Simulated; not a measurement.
## Nudged elastic band of B₁₄HN₁₄ (charge −1) (part 3 of 3)

The same run, continued: B₁₄HN₁₄ (defect cell, 29 atoms in the cell, total charge −1); DFT PBE, scalar-relativistic, plane waves, PAW, no spin polarisation; cutoff 420 eV, 2×2×2 k-mesh, Gaussian smearing of 0.02 eV. The structure derives from a Materials Project entry. It belongs to a series of runs on one base structure; here: climbing-image band for the jump of H by 2.13 A.

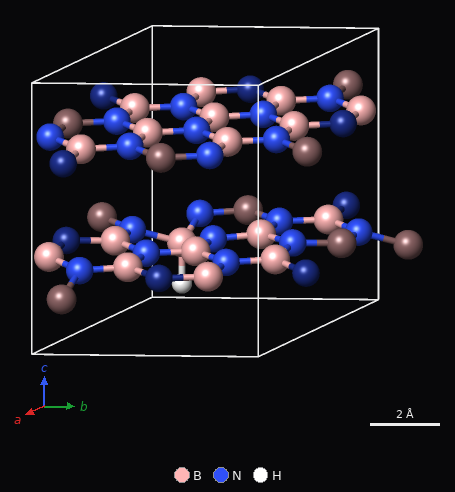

Fig. 1: The starting structure (ball-and-stick view of the cell of the calculation, seen at an oblique angle; neighbours outside the cell are drawn fainter). An atom can appear more than once, as a periodic image.

## The last band as extended XYZ (Å, eV, eV/Å)
```
29
Lattice="6.2805 -2.1756 0.0000 -5.0244 -4.3512 0.0000 0.0000 0.0000 -8.3432" Properties=species:S:1:pos:R:3:forces:R:3 image=0 energy=-7603.72093
B    -2.5229   -2.9051   -6.2531    0.0017   0.0012  -0.0025
B    -0.0107   -2.9014   -6.2374   -0.0024  -0.0075  -0.0036
B     5.0164   -2.9065   -6.2372   -0.0049  -0.0005  -0.0004
B     2.5012   -2.9046   -6.2529    0.0000  -0.0026  -0.0016
B     1.2423   -0.7309   -6.2383    0.0028  -0.0015   0.0033
B     1.2451   -5.0807   -6.2537   -0.0006   0.0047   0.0020
B    -1.2670   -5.0805   -6.2528    0.0008   0.0016   0.0012
B    -1.2002   -3.6119   -2.5810   -0.0023  -0.0086   0.0055
B     1.2794   -3.6199   -2.5447    0.0014   0.0054   0.0058
B     0.0393   -1.4416   -2.0458    0.0012   0.0050  -0.0038
B     3.8127   -3.6010   -2.5420   -0.0012  -0.0077  -0.0080
B     2.5388   -1.4286   -2.5790    0.0085   0.0016  -0.0103
B    -3.7185   -3.6287   -2.5433   -0.0047  -0.0018  -0.0043
B     0.0345   -5.8090   -2.5808    0.0026   0.0039   0.0065
N    -2.4679   -2.8862   -2.5528    0.0034   0.0032   0.0033
N     0.0403   -2.9105   -2.5081   -0.0080  -0.0016  -0.0003
N     5.0467   -2.8826   -2.5052   -0.0049   0.0017   0.0035
N     2.5443   -2.8894   -2.5527   -0.0052   0.0022   0.0055
N     1.3110   -0.7053   -2.5062    0.0068  -0.0047   0.0073
N     1.2970   -5.0741   -2.5549    0.0001  -0.0024   0.0042
N    -1.2171   -5.0670   -2.6618   -0.0027  -0.0006  -0.0050
N    -1.2667   -3.6300   -6.2574   -0.0002   0.0020   0.0043
N     1.2453   -3.6300   -6.2571    0.0001   0.0024   0.0013
N    -0.0110   -1.4545   -6.2112    0.0017   0.0021  -0.0090
N     3.7575   -3.6302   -6.2563    0.0024   0.0014  -0.0007
N     2.5011   -1.4544   -6.2566   -0.0010   0.0005  -0.0006
N    -3.7793   -3.6301   -6.2574    0.0003  -0.0012  -0.0006
N    -0.0109   -5.8059   -6.2573    0.0030  -0.0016   0.0012
H     0.0399   -1.4439   -0.7816    0.0013   0.0032  -0.0043
29
Lattice="6.2805 -2.1756 0.0000 -5.0244 -4.3512 0.0000 0.0000 0.0000 -8.3432" Properties=species:S:1:pos:R:3:forces:R:3 image=1 energy=-7603.71981
B    -2.2446   -3.0475   -6.2206    0.0010  -0.0004  -0.0002
B     0.2672   -3.0451   -6.2040    0.0008  -0.0006  -0.0003
B     5.2946   -3.0498   -6.2150    0.0008  -0.0005  -0.0003
B     2.7805   -3.0484   -6.2194    0.0010  -0.0004  -0.0001
B     1.5209   -0.8738   -6.2042    0.0009  -0.0004  -0.0002
B     1.5228   -5.2245   -6.2199    0.0008  -0.0006  -0.0001
B    -0.9881   -5.2239   -6.2195    0.0010  -0.0006   0.0003
B    -1.4743   -3.4760   -2.4601   -0.0013   0.0006   0.0002
B     1.0054   -3.4833   -2.4225   -0.0009   0.0005  -0.0003
B    -0.2383   -1.3029   -1.9281   -0.0013   0.0007  -0.0004
B     3.5386   -3.4652   -2.4291   -0.0009   0.0002   0.0001
B     2.2650   -1.2927   -2.4610   -0.0005   0.0002   0.0001
B    -3.9925   -3.4926   -2.4224   -0.0008   0.0006   0.0001
B    -0.2394   -5.6725   -2.4672   -0.0003   0.0011   0.0002
N    -2.7418   -2.7502   -2.4335   -0.0002   0.0004   0.0004
N    -0.2340   -2.7743   -2.3814    0.0002   0.0006   0.0008
N     4.7724   -2.7464   -2.3984   -0.0008   0.0002  -0.0009
N     2.2704   -2.7534   -2.4345   -0.0007   0.0006   0.0003
N     1.0373   -0.5694   -2.3812   -0.0008  -0.0001   0.0007
N     1.0230   -4.9378   -2.4346   -0.0009  -0.0002   0.0004
N    -1.4912   -4.9305   -2.5461   -0.0007   0.0004   0.0000
N    -0.9885   -3.7732   -6.2226    0.0005  -0.0003  -0.0002
N     1.5236   -3.7734   -6.2214    0.0007  -0.0003  -0.0001
N     0.2689   -1.5985   -6.1802    0.0008  -0.0004  -0.0003
N     4.0358   -3.7735   -6.2234    0.0006  -0.0005  -0.0001
N     2.7795   -1.5977   -6.2228    0.0006  -0.0004  -0.0002
N    -3.5009   -3.7733   -6.2224    0.0007  -0.0004  -0.0001
N     0.2673   -5.9490   -6.2220    0.0007  -0.0002  -0.0002
H    -0.2528   -1.2946   -0.6629   -0.0010   0.0006   0.0005
29
Lattice="6.2805 -2.1756 0.0000 -5.0244 -4.3512 0.0000 0.0000 0.0000 -8.3432" Properties=species:S:1:pos:R:3:forces:R:3 image=2 energy=-7603.73723
B    -1.9752   -3.2041   -6.1902    0.0020  -0.0005  -0.0001
B     0.5371   -3.2032   -6.1823    0.0017  -0.0019  -0.0007
B     5.5628   -3.2063   -6.2066    0.0011  -0.0007  -0.0002
B     3.0511   -3.2064   -6.1884    0.0020  -0.0005  -0.0006
B     1.7917   -1.0312   -6.1833    0.0020  -0.0010  -0.0007
B     1.7918   -5.3825   -6.1889    0.0020  -0.0011  -0.0002
B    -0.7175   -5.3816   -6.1898    0.0021  -0.0017  -0.0005
B    -1.7425   -3.3252   -2.3383   -0.0016   0.0013   0.0004
B     0.7375   -3.3324   -2.2999   -0.0028   0.0008  -0.0005
B    -0.5045   -1.1532   -1.8023   -0.0038   0.0019   0.0009
B     3.2706   -3.3146   -2.3028   -0.0022   0.0013   0.0020
B     1.9970   -1.1419   -2.3384   -0.0016   0.0025   0.0001
B    -4.2609   -3.3417   -2.3001   -0.0014   0.0009   0.0006
B    -0.5074   -5.5217   -2.3411   -0.0017   0.0015   0.0017
N    -3.0101   -2.5995   -2.3112   -0.0010   0.0003   0.0008
N    -0.5023   -2.6233   -2.2571    0.0011   0.0007   0.0024
N     4.5044   -2.5955   -2.2638   -0.0008   0.0003  -0.0024
N     2.0024   -2.6025   -2.3111   -0.0005   0.0000  -0.0001
N     0.7691   -0.4186   -2.2569   -0.0004  -0.0015   0.0022
N     0.7548   -4.7867   -2.3115   -0.0012   0.0001   0.0005
N    -1.7592   -4.7799   -2.4244   -0.0011   0.0005   0.0004
N    -0.7188   -3.9306   -6.1934    0.0007  -0.0007  -0.0007
N     1.7934   -3.9310   -6.1894    0.0014  -0.0002  -0.0005
N     0.5392   -1.7562   -6.1724    0.0008  -0.0002  -0.0029
N     4.3046   -3.9314   -6.1897    0.0018  -0.0014  -0.0008
N     3.0496   -1.7553   -6.1934    0.0007  -0.0007  -0.0007
N    -3.2312   -3.9309   -6.1932    0.0011  -0.0009  -0.0008
N     0.5370   -6.1054   -6.1892    0.0019  -0.0006  -0.0008
H    -0.5112   -1.1493   -0.5331   -0.0022   0.0013   0.0011
29
Lattice="6.2805 -2.1756 0.0000 -5.0244 -4.3512 0.0000 0.0000 0.0000 -8.3432" Properties=species:S:1:pos:R:3:forces:R:3 image=3 energy=-7603.70859
B    -1.8803   -3.2632   -6.4011    0.0009  -0.0030   0.0013
B     0.6359   -3.2629   -6.3941    0.0136   0.0134   0.0014
B     5.6603   -3.2669   -6.5635   -0.0274   0.0126   0.0119
B     3.1506   -3.2694   -6.3930   -0.0024   0.0032   0.0029
B     1.8904   -1.0950   -6.4028   -0.0039  -0.0128   0.0003
B     1.8869   -5.4436   -6.3924    0.0005  -0.0012   0.0047
B    -0.6166   -5.4411   -6.4011   -0.0117   0.0006   0.0033
B    -1.8516   -3.2653   -1.9790    0.0160  -0.0089  -0.0068
B     0.6324   -3.2722   -1.9459    0.0018  -0.0089   0.0005
B    -0.6119   -1.0927   -1.4740    0.0039  -0.0066   0.0628
B     3.1626   -3.2557   -1.9496   -0.0025   0.0128  -0.0042
B     1.8920   -1.0832   -1.9792   -0.0041   0.0143  -0.0042
B    -4.3684   -3.2799   -1.9444    0.0084  -0.0036  -0.0031
B    -0.6136   -5.4587   -1.9837   -0.0200  -0.0151  -0.0064
N    -3.1174   -2.5394   -1.9580   -0.0074  -0.0046  -0.0040
N    -0.6089   -2.5632   -1.8927   -0.0191   0.0136  -0.0009
N     4.3976   -2.5349   -1.9038    0.0164  -0.0060   0.0229
N     1.8961   -2.5424   -1.9600    0.0054  -0.0048  -0.0019
N     0.6627   -0.3586   -1.8902   -0.0071   0.0070  -0.0058
N     0.6481   -4.7260   -1.9593    0.0001   0.0134  -0.0028
N    -1.8661   -4.7192   -2.0626    0.0033  -0.0018   0.0067
N    -0.6218   -3.9899   -6.3955    0.0020  -0.0059   0.0041
N     1.8914   -3.9920   -6.3682   -0.0073  -0.0009   0.0000
N     0.6422   -1.8200   -6.4184    0.0012  -0.0018   0.0041
N     4.3973   -3.9953   -6.4144    0.0097  -0.0152  -0.0168
N     3.1492   -1.8166   -6.3964    0.0035   0.0021   0.0057
N    -3.1345   -3.9933   -6.3952    0.0013   0.0081   0.0029
N     0.6345   -6.1603   -6.4136    0.0236  -0.0004  -0.0198
H    -0.6200   -1.0901   -0.1718    0.0014   0.0005  -0.0588
29
Lattice="6.2805 -2.1756 0.0000 -5.0244 -4.3512 0.0000 0.0000 0.0000 -8.3432" Properties=species:S:1:pos:R:3:forces:R:3 image=4 energy=-7603.73921
B    -1.9592   -3.2158   -6.0645    0.0012  -0.0015  -0.0006
B     0.5678   -3.2115   -6.0241    0.0016   0.0004   0.0014
B     5.5889   -3.2285   -6.5625    0.0044  -0.0022   0.0084
B     3.0877   -3.2400   -6.0261   -0.0002   0.0015  -0.0006
B     1.8142   -1.0672   -6.0625    0.0003  -0.0028   0.0022
B     1.8029   -5.4079   -6.0262    0.0043  -0.0029  -0.0012
B    -0.6771   -5.4007   -6.0644    0.0000   0.0002  -0.0012
B    -1.8045   -3.3054   -2.1319   -0.0012   0.0005   0.0002
B     0.7045   -3.3062   -2.1309   -0.0015   0.0009   0.0019
B    -0.5510   -1.1306   -2.1087   -0.0013   0.0009  -0.0039
B     3.2197   -3.3054   -2.1354   -0.0012   0.0011  -0.0007
B     1.9603   -1.1302   -2.1323   -0.0012   0.0006   0.0005
B    -4.3180   -3.3083   -2.1305   -0.0015   0.0004   0.0005
B    -0.5499   -5.4846   -2.1366   -0.0016   0.0008  -0.0010
N    -3.0620   -2.5813   -2.1272   -0.0008   0.0004  -0.0009
N    -0.5499   -2.5828   -2.1324   -0.0012   0.0005  -0.0006
N     4.4723   -2.5805   -2.1446   -0.0009   0.0002   0.0036
N     1.9619   -2.5814   -2.1271   -0.0006   0.0010  -0.0013
N     0.7072   -0.4051   -2.1319   -0.0013   0.0009  -0.0002
N     0.7060   -4.7574   -2.1272   -0.0007   0.0004  -0.0013
N    -1.8062   -4.7570   -2.1317   -0.0013   0.0002  -0.0011
N    -0.6944   -3.9464   -6.0532    0.0005   0.0000   0.0002
N     1.8196   -3.9532   -5.9401   -0.0012  -0.0006   0.0004
N     0.5802   -1.7863   -6.1024    0.0018  -0.0004  -0.0008
N     4.3156   -3.9632   -6.1083   -0.0006  -0.0007   0.0014
N     3.0822   -1.7794   -6.0533    0.0023   0.0001  -0.0003
N    -3.2099   -3.9579   -6.0535    0.0003   0.0004  -0.0002
N     0.5626   -6.1098   -6.1081   -0.0008   0.0009   0.0015
H    -0.6863   -1.0558    0.5116    0.0021  -0.0011  -0.0062
29
Lattice="6.2805 -2.1756 0.0000 -5.0244 -4.3512 0.0000 0.0000 0.0000 -8.3432" Properties=species:S:1:pos:R:3:forces:R:3 image=5 energy=-7603.72129
B    -2.2264   -3.0643   -5.9289    0.0012  -0.0005  -0.0003
B     0.3009   -3.0600   -5.8837    0.0011  -0.0009  -0.0004
B     5.3243   -3.0785   -6.4234    0.0014  -0.0008  -0.0003
B     2.8209   -3.0886   -5.8903    0.0010  -0.0008  -0.0002
B     1.5473   -0.9161   -5.9219    0.0011  -0.0007  -0.0005
B     1.5358   -5.2565   -5.8911    0.0013  -0.0006  -0.0002
B    -0.9439   -5.2493   -5.9288    0.0014  -0.0008  -0.0003
B    -1.5369   -3.4637   -2.1148   -0.0013   0.0008   0.0001
B     0.9737   -3.4644   -2.1151   -0.0013   0.0007   0.0003
B    -0.2845   -1.2874   -2.1169   -0.0012   0.0007   0.0006
B     3.4890   -3.4633   -2.1299   -0.0013   0.0007   0.0003
B     2.2294   -1.2887   -2.1155   -0.0014   0.0007   0.0001
B    -4.0501   -3.4654   -2.1141   -0.0013   0.0007   0.0000
B    -0.2815   -5.6432   -2.1302   -0.0013   0.0008   0.0002
N    -2.7938   -2.7394   -2.1124   -0.0011   0.0006   0.0003
N    -0.2816   -2.7395   -2.1129   -0.0012   0.0007   0.0001
N     4.7410   -2.7385   -2.1528   -0.0010   0.0005   0.0001
N     2.2305   -2.7394   -2.1120   -0.0011   0.0006   0.0002
N     0.9744   -0.5636   -2.1115   -0.0012   0.0006   0.0002
N     0.9742   -4.9151   -2.1122   -0.0011   0.0006   0.0002
N    -1.5379   -4.9149   -2.1138   -0.0011   0.0006   0.0003
N    -0.9615   -3.7948   -5.9166    0.0010  -0.0003  -0.0001
N     1.5527   -3.8020   -5.8047    0.0010  -0.0007  -0.0003
N     0.3135   -1.6350   -5.9527    0.0015  -0.0006   0.0009
N     4.0486   -3.8119   -5.9709    0.0010  -0.0002  -0.0004
N     2.8155   -1.6280   -5.9166    0.0010  -0.0004   0.0000
N    -3.4771   -3.8067   -5.9176    0.0010  -0.0005  -0.0003
N     0.2956   -5.9583   -5.9706    0.0006  -0.0007  -0.0006
H    -0.9407   -0.9117    0.6541    0.0015  -0.0009  -0.0003
29
Lattice="6.2805 -2.1756 0.0000 -5.0244 -4.3512 0.0000 0.0000 0.0000 -8.3432" Properties=species:S:1:pos:R:3:forces:R:3 image=6 energy=-7603.72093
B    -2.4952   -2.9179   -5.7984    0.0053   0.0015  -0.0058
B     0.0321   -2.9130   -5.7641    0.0057  -0.0066   0.0103
B     5.0516   -2.9304   -6.2973    0.0050   0.0015   0.0038
B     2.5524   -2.9422   -5.7621   -0.0086  -0.0023  -0.0055
B     1.2787   -0.7696   -5.7999   -0.0039   0.0032   0.0043
B     1.2669   -5.1100   -5.7624    0.0047  -0.0003  -0.0065
B    -1.2122   -5.1024   -5.8012   -0.0073  -0.0029   0.0080
B    -1.2648   -3.6184   -2.0903   -0.0023  -0.0013   0.0016
B     1.2471   -3.6186   -2.0903    0.0018   0.0001  -0.0012
B    -0.0118   -1.4413   -2.1048    0.0001  -0.0031  -0.0033
B     3.7624   -3.6171   -2.1058   -0.0076  -0.0017   0.0036
B     2.5031   -1.4432   -2.0901    0.0019  -0.0009   0.0025
B    -3.7775   -3.6186   -2.0894    0.0038   0.0029  -0.0020
B    -0.0089   -5.7976   -2.1060   -0.0029   0.0040   0.0004
N    -2.5210   -2.8935   -2.0861    0.0021   0.0011  -0.0013
N    -0.0090   -2.8932   -2.0865   -0.0001   0.0011   0.0006
N     5.0153   -2.8933   -2.1320    0.0026  -0.0005   0.0090
N     2.5035   -2.8936   -2.0858    0.0016   0.0012  -0.0043
N     1.2470   -0.7177   -2.0858   -0.0009  -0.0009   0.0006
N     1.2469   -5.0691   -2.0858    0.0001  -0.0034  -0.0012
N    -1.2651   -5.0692   -2.0868    0.0024  -0.0014   0.0007
N    -1.2302   -3.6482   -5.7904   -0.0007   0.0056  -0.0055
N     1.2838   -3.6550   -5.6813   -0.0019   0.0021   0.0050
N     0.0447   -1.4880   -5.8370   -0.0006  -0.0082  -0.0073
N     3.7801   -3.6657   -5.8351   -0.0054   0.0062   0.0003
N     2.5470   -1.4814   -5.7904    0.0045  -0.0013  -0.0033
N    -3.7458   -3.6603   -5.7882   -0.0020  -0.0013  -0.0042
N     0.0269   -5.8119   -5.8379   -0.0010   0.0051  -0.0035
H    -1.2305   -0.7565    0.7816    0.0034   0.0005   0.0043
```

## Key numbers

```json
{"quantity": "outcome", "value": "converged"}
{"quantity": "highest image above the start", "value": "0.012 eV"}
{"quantity": "highest image above the end", "value": "0.012 eV"}
{"quantity": "electrons treated", "value": "114"}
{"quantity": "hardware", "value": "4 threads of Arm Neoverse V2, 24 GiB of memory available, shared host"}
{"quantity": "wall time", "value": "4.5 min (CPU time 12 min)"}
{"quantity": "peak memory", "value": "1.7 GiB"}
```

The cell is charged and computed with a neutralising background, so its energy and pressure depend on the cell and aren't those of a real crystal. Whether the highest image is a saddle point, and of what order, was not checked.
